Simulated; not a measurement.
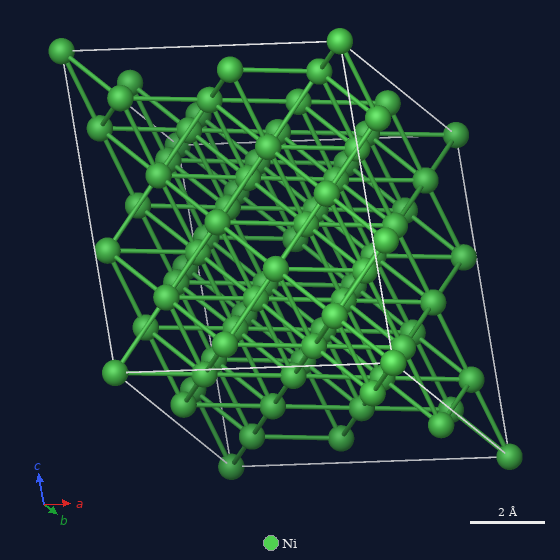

Ball-and-stick drawing of the structure, looking from a general direction. One supercell is framed, with atoms on its boundary repeated. The host is Ni, in a cell of 62 sites, and the cell is neutral.

Question: What kind of defect was put in?

Answer: A nickel vacancy. Around the empty site lie twelve Ni at about 2.5 Å.

Level of theory and settings: unnamed code, DFT PBE, scalar-relativistic, plane waves, PAW, cutoff 420 eV, 3×3×3 k-mesh, Gaussian smearing of 0.1 eV, collinear spins.

Question: Is a magnetic moment found?

Answer: Yes, a net moment of 39.6 μB per cell in this solution, though bands are partly filled on the k-mesh, so it needn't be a moment of the defect.

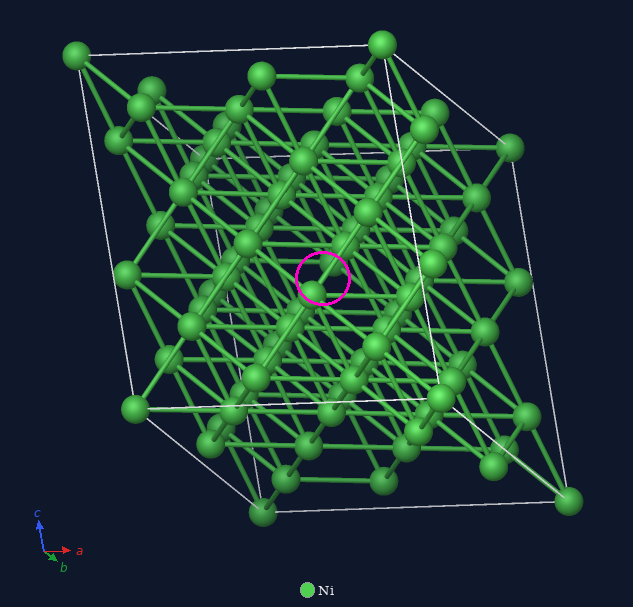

The same cell with a ring at the defect's site.

The atoms were relaxed in the host's cell with the program, DFT PBE, scalar-relativistic, plane waves, PAW.

Time and hardware: the PBE relaxation behind this (61 atoms in its input) took 16 min of wall time on 8 threads of Intel Xeon at 2.7 GHz, with a peak memory of 12 GiB. The machine was shared with other jobs. The program was a development build.
